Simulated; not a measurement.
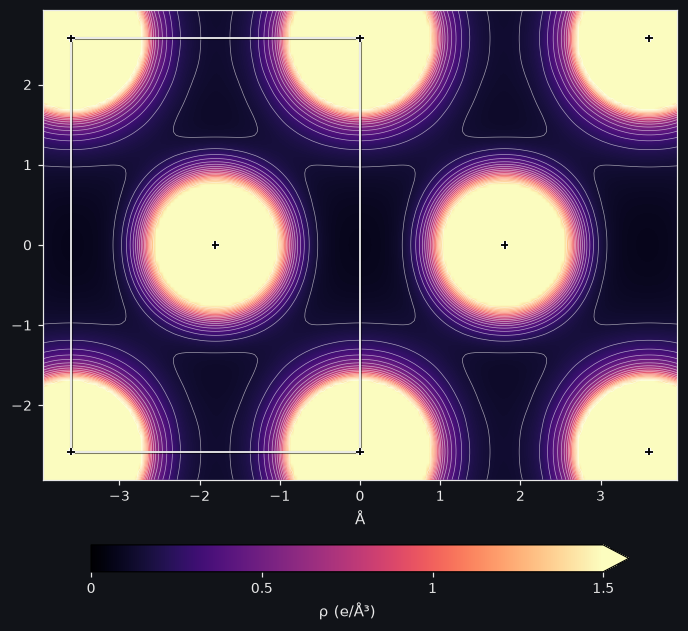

The valence electron density on a plane through atoms (crosses mark nuclei in the plane).

The calculation used Kohn-Sham DFT of a periodic cell, PBE, built-in PAW.

Candidates:
A. Ti, a = 2.95 Å, b = 2.95 Å, c = 4.73 Å, α = 90.00°, β = 90.00°, γ = 120.00°. Space group P6₃/mmc; computed pressure about −3 GPa in this cell.
B. YHg, a = 3.61 Å, b = 3.61 Å, c = 3.68 Å, α = 90.00°, β = 90.00°, γ = 90.00°. Space group P4/mmm; computed pressure about 6 GPa in this cell.
C. GdIn$_{3}$, a = 4.64 Å, b = 4.64 Å, c = 4.64 Å, α = 90.00°, β = 90.00°, γ = 90.00°. Space group Pm-3m; a structure from a database of computed crystals, not necessarily the ambient phase; spin-polarised.

Which system is this?

Answer. Candidate B: YHg on the (011̄) plane of the conventional cell, which holds Hg and Y. Y–Hg (3.14 Å): the density is about 0.18 e/Å³ at the midpoint.

Timing: 3 timed runs behind this (PBE single point; inputs of 2 to 4 atoms) needed 0.89 to 10 s of wall time each, on 2 threads of Arm Neoverse V1. The hosts were shared, and the program was a development build.
